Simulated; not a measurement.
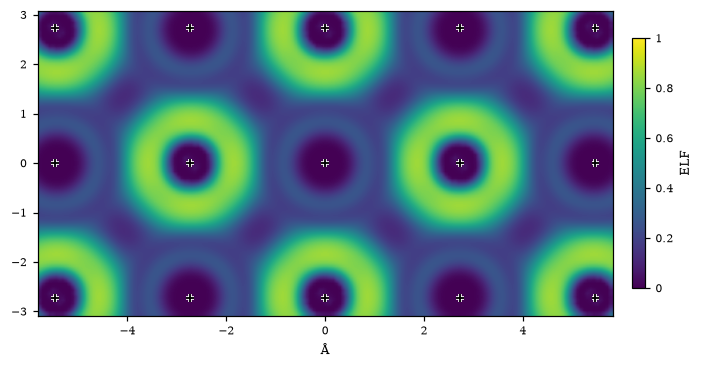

The electron localisation function on a plane through atoms (crosses mark nuclei in the plane).

These are results of DFT PBE+D3(BJ), scalar-relativistic, plane waves, PAW, not measurements.

Candidates:
A. In$_{16}$P$_{16}$HF (slab), a = 7.73 Å, b = 10.94 Å, c = 23.99 Å, α = 90.00°, β = 90.00°, γ = 90.00°. Relaxed with some atoms or directions held in place (force components of up to 0.7 eV/Å remain).
B. InP, a = 5.47 Å, b = 5.47 Å, c = 5.47 Å, α = 90.00°, β = 90.00°, γ = 90.00°. Space group Fm-3m.

Which candidate gave the map?

Answer. Candidate B: InP on the (001) plane of the conventional cell, which holds In and P. In–P (2.73 Å): the ELF peaks at about 0.85 in the valence shell of P, 0.9 Å from its nucleus, and drops to about 0.20 between the two atoms.

Of two timed runs behind this (inputs of 2 to 34 atoms), the shorter needed 4.3 s of wall time and the longer 4.1 min, on 4 threads of Arm Neoverse V1 or Intel Xeon Platinum 8559C (Emerald Rapids). The hosts were shared, and the program was a development build.
